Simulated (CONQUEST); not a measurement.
## YTe: 7 runs along one coordinate

System: YTe (Fm-3m, 4 atoms in the cell).
Method: Kohn-Sham DFT of a periodic cell, PBEsol, PseudoDojo NC PBEsol, no spin polarisation (CONQUEST 1.3).

The 7 runs differ only in the geometry, by an even scaling of the cell at fixed fractional positions. The structure derives from an entry of the Crystallography Open Database.

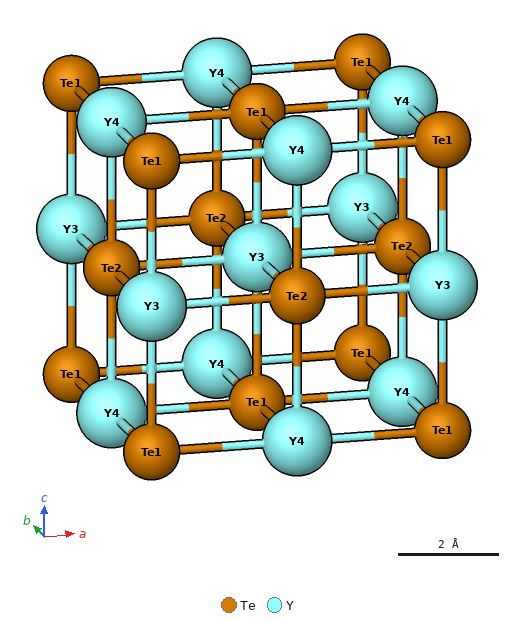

Figure 1. The structure of run 4 (ball-and-stick view of the cell 2 times as large as that of the calculation, set on its symmetry axes, seen slightly off an axis; atoms are numbered from 1 in the order of the input).

## Input of run 4
```
IO.Title YTe
IO.Coordinates coords.dat
IO.FractionalAtomicCoords T
IO.Iprint 2
IO.Iprint_init 1
General.NumberOfSpecies 2
General.PseudopotentialType hamann
AtomMove.TypeOfRun static
AtomMove.FullStress T
Grid.PointsAlongX 48
Grid.PointsAlongY 48
Grid.PointsAlongZ 60
DM.SolutionMethod diagon
Diag.MPMesh T
Diag.GammaCentred T
Diag.MPMeshX 6
Diag.MPMeshY 6
Diag.MPMeshZ 5
Diag.kT 0.00183747
minE.SCTolerance 1e-6
SC.MaxIters 100
IO.AtomChargeOutput T
%block ChemicalSpeciesLabel
1 127.600 Te
2 88.910 Y
%endblock
```

Command:
```bash
OMP_NUM_THREADS=1 Conquest
```

Lattice vectors (Å) and fractional positions of run 4:
```
   4.299209    0.000000    0.000000
   0.000000    4.299209    0.000000
   0.000000    0.000000    6.080000
Te  0.000000  0.000000  0.000000
Te  0.500000  0.500000  0.500000
Y   0.000000  0.000000  0.500000
Y   0.500000  0.500000  0.000000
```

Run 5 has the same physical settings and fractional positions; its lattice vectors (Å) are:
```
   4.327682    0.000000    0.000000
   0.000000    4.327682    0.000000
   0.000000    0.000000    6.120266
```

## Results, with one run withheld

```csv
run,volume per atom (Å³),"free energy per atom, from the lowest run given (meV)",pressure (GPa)
1,26.409,26.93,5.15
2,26.971,12.24,3.26
3,27.533,3.65,1.66
4,28.094,0.00,0.39
5,28.656,?,?
6,29.218,7.11,−2.42
7,29.780,17.36,−3.36
```

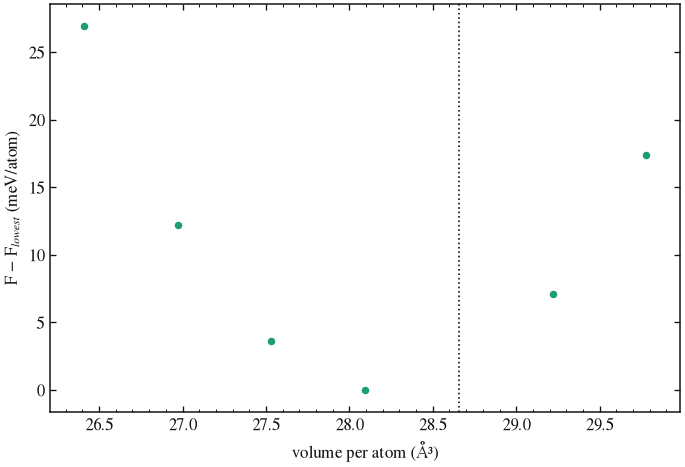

Figure 2. Free energy per atom of the runs given; the dotted line marks run 5.

What should run 5 give?

A cubic polynomial in V^(−2/3) (the Birch–Murnaghan form), fitted to the 6 runs given, misses them by at most 0.14 meV per atom. With x = V^(−2/3) − 0.10856 Å⁻², it reads F = 0.37919 + 1562.2 x + 1.1607e+06 x² − 7.5811e+06 x³ (meV per atom). At run 5 it gives 1.30 meV per atom, and the run itself gives 1.18. The slope of the fit gives a pressure −dF/dV of −1.04 GPa there, and the run prints −0.96 GPa. The two needn't agree exactly: the fit is approximate, and the printed stress carries an error of its own. The fit has its minimum at 28.218 Å³ per atom, where V d²F/dV² gives 69.1 GPa: the bulk modulus at this level, since symmetry fixes the shape and the positions.

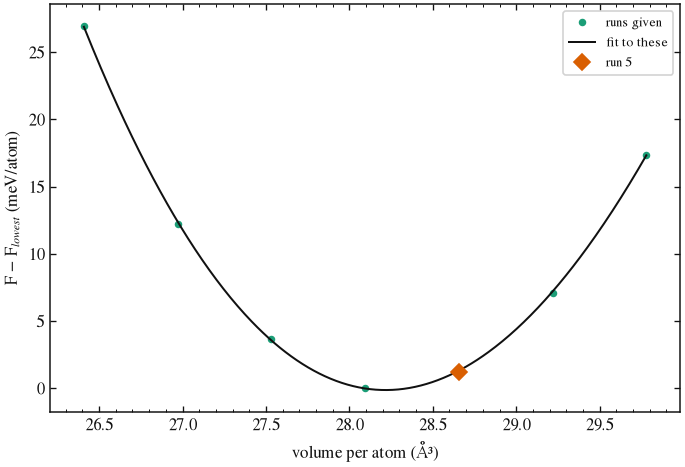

Figure 3. The fit and the withheld run.

## Some lines of the output (run 5)
```
[...]
          DFT Total Energy                 :      -291.080166708709157 Ha
          Free Energy (E-TS)               :      -291.084310790387008 Ha
          DFT Total Energy                 :      -291.083119468107157 Ha
          Free Energy (E-TS)               :      -291.084029874976920 Ha
          DFT Total Energy                 :      -291.083292202847929 Ha
          Free Energy (E-TS)               :      -291.084031532423467 Ha
          DFT Total Energy                 :      -291.083301320139640 Ha
          Free Energy (E-TS)               :      -291.084032268102249 Ha
          DFT Total Energy                 :      -291.083303447484241 Ha
          Free Energy (E-TS)               :      -291.084032188405672 Ha
          DFT Total Energy                 :      -291.083303297551538 Ha
      | Free Energy as E-TS      =      -291.084032188405672 Ha
      |* DFT total energy        =      -291.083303297551538 Ha
    force: Average pressure:     -0.96369081 GPa
```

Notes: With a small basis of atomic orbitals these values can differ much from converged plane-wave results.

Timing: 7 timed runs behind this (PBEsol equation of state) took 84 to 98 s of wall time each (median 93 s), on one thread of Intel Xeon Platinum 8375C (Ice Lake). The hosts were shared with other jobs.
